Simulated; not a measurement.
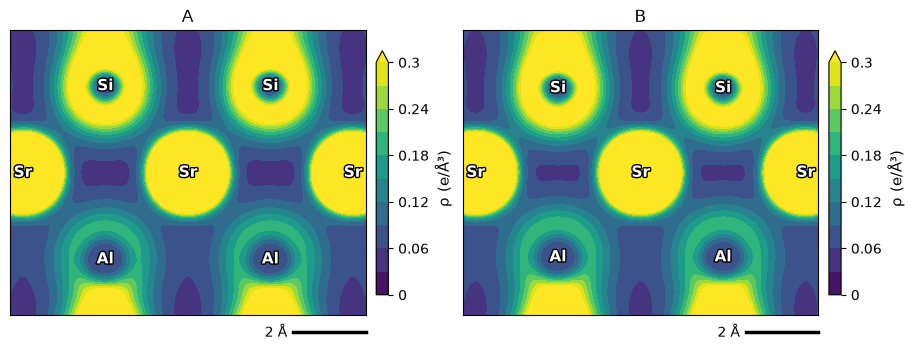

SrAlSi. The valence electron density of two cells that differ in size and shape, on the (110) plane of each (indices in the axes of the calculation cell), at one length scale and on one colour scale; one has 21.5 and the other 22.6 Å³ an atom.

Method: DFT PBEsol, scalar-relativistic, plane waves, PAW.

### Which is the denser cell? Describe the effect of the change.

Panel B is the smaller cell, by 5 % in volume. From the larger cell to the smaller, Sr–Si goes from 3.30 to 3.26 Å, and the density at its midpoint from 0.12 to 0.13 e/Å³; Sr–Al goes from 3.30 to 3.26 Å, and the density at its midpoint from 0.1 to 0.11 e/Å³; the pressure goes from 4.6 to 10 GPa.

Of two timed runs behind this (PBEsol single point; inputs of 3 atoms), the shorter needed 19 s of wall time and the longer 20 s, on one thread of Arm Neoverse N1. The hosts were shared, so the times are rough. The program was a development build.
